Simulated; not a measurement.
Input file:

```
crystal:
  lattice:
    - [3.4166673034, 0.0, 0.0]
    - [0.0, 4.9813241232, 0.0]
    - [1.7083336517, 2.4906620616, 1.7086204408]
  atoms:
    - { symbol: Hg, position: [-0.0850102386, -0.0850102386, 0.1700204772] }
    - { symbol: O, position: [0.9150102386, 0.4150102386, 0.1699795228] }
basis:
  ecutwfc: 420
kpoints:
  mp_grid: { grid: [10, 7, 20] }
hamiltonian:
  xc: pbe
  dispersion: d3bj
scf:
  occupations: { method: gaussian, width: 0.1 }
output:
  forces: true
  stress: true
  eigenvalues: true
  write_density: true
  write_potential: true
  elf: true
  volumetric_format: npy
```

Command:

```sh
dft run input.yaml --threads 2 --pin off --max-ram 4096MiB --backend cpu --events-out ev --progress --plain --runs-dir out
```

Below, planes, directions and counts refer to the conventional cell (a = 3.42 Å, b = 3.42 Å, c = 4.98 Å, α = 90.00°, β = 90.00°, γ = 90.00°).

Space group I4/mmm.

These are results of DFT PBE+D3(BJ), scalar-relativistic, plane waves, PAW, not measurements.

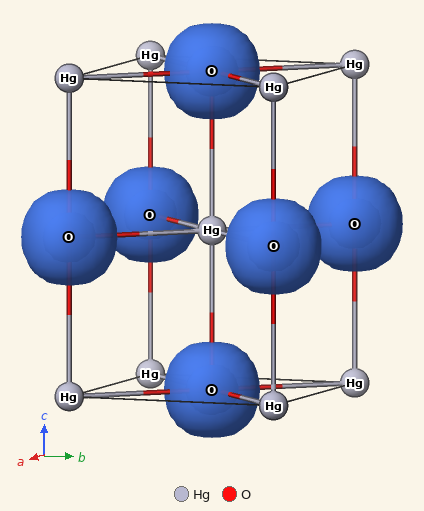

HgO. Isosurface of the electron localisation function at 0.75 (blue), seen slightly off an axis. Core shells and regions of very low density are left out. Sticks mark near contacts.

In a PAW calculation such maps are meaningful between the atoms, not at the nuclei.

Question: Describe the localisation domains.

Answer: At this value the surface marks out two regions wrapped around O (the valence shell of each), counted in one cell of 4 atoms. Regions shared between cells count once.

Values along some short contacts:
Hg–O (2.42 Å): the ELF is about 0.15 at the midpoint; no localised pair shows between them. Hg–O (2.49 Å): the ELF is about 0.15 at the midpoint (no shared electron pair shows on this line).

Time and hardware: the PBE+D3(BJ) single point behind this (2 atoms in its input) took 9.2 s on 2 threads of Arm Neoverse V2, with a peak memory of 0.48 GiB. The host was shared with other jobs. The program was a development build.
